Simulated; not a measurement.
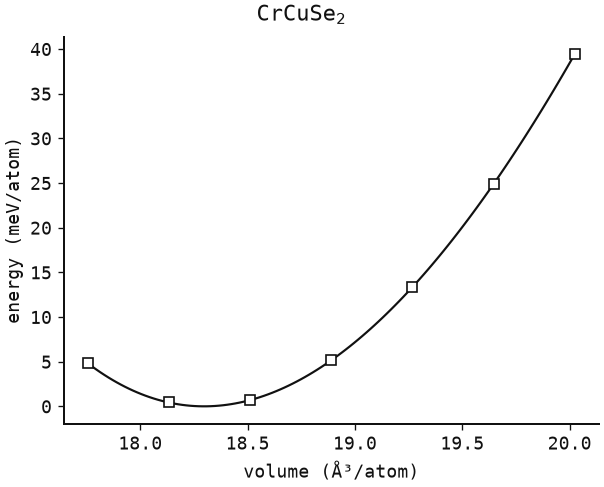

The picture above shows the energy against volume for CrCuSe₂, space group R3m (No. 160).

The given structure:
```cif
data_structure
_symmetry_space_group_name_H-M 'P 1'
_symmetry_Int_Tables_number 1
_cell_length_a 6.7965
_cell_length_b 6.7965
_cell_length_c 6.7965
_cell_angle_alpha 31.380
_cell_angle_beta 31.380
_cell_angle_gamma 31.380
_cell_volume 75.56
loop_
_atom_site_label
_atom_site_type_symbol
_atom_site_fract_x
_atom_site_fract_y
_atom_site_fract_z
_atom_site_occupancy
Se1 Se 0.26100 0.26100 0.26100 1
Se2 Se 0.73900 0.73900 0.73900 1
Cu1 Cu 0.85600 0.85600 0.85600 1
Cr1 Cr 0.00000 0.00000 0.00000 1
```

Calculation: plane-wave DFT, collinear spins; energies at scaled volumes of the given cell, shape and fractions fixed, counted from the fit's minimum, third-order Birch-Murnaghan fit. Level: PBEsol, collinear spin.

```csv
setting,value
k mesh,9×9×9
occupations,Fermi–Dirac
smearing width,0.05 eV
potentials,built-in PAW
wave cutoff,420 eV
density cutoff,1680 eV
```

This calculation gives: equilibrium volume 18.30 Å³/atom and bulk modulus 91.2 GPa.

Now the level changes from PBEsol to r2SCAN. The second calculation uses wave cutoff 500.0 eV. Predict the effect.

The equilibrium volume rises from 18.30 to 19.09 Å³/atom (+4.3 %) and the bulk modulus falls from 91.2 to 85.9 GPa (−5.8 %).

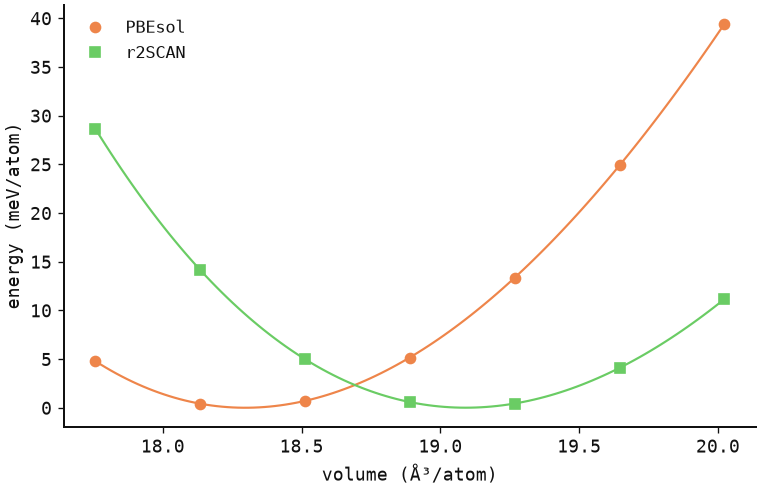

The two results together.

For PBEsol, limits of the calculation: shape and atomic fractions are frozen while scaling, which makes layered, chain and framework solids too stiff.

For r2SCAN, limits of the calculation: state may lie high; shape and atomic fractions are frozen while scaling, which makes layered, chain and framework solids too stiff.

V0 and the bulk modulus come from third-order Birch–Murnaghan fits.

Wall time of the runs with 4 atoms in the input: PBEsol single point (7 runs), 45 to 78 s each; r2SCAN single point (7 runs), 1.7 to 2.9 min each; PBEsol equation of state, 7.6 min; r2SCAN equation of state, 16 min. They ran on 2 threads of AMD EPYC 7R43 (Zen 3). The times give a sense of scale, and aren't a controlled comparison. The hosts were shared with other jobs. The program was a development build.
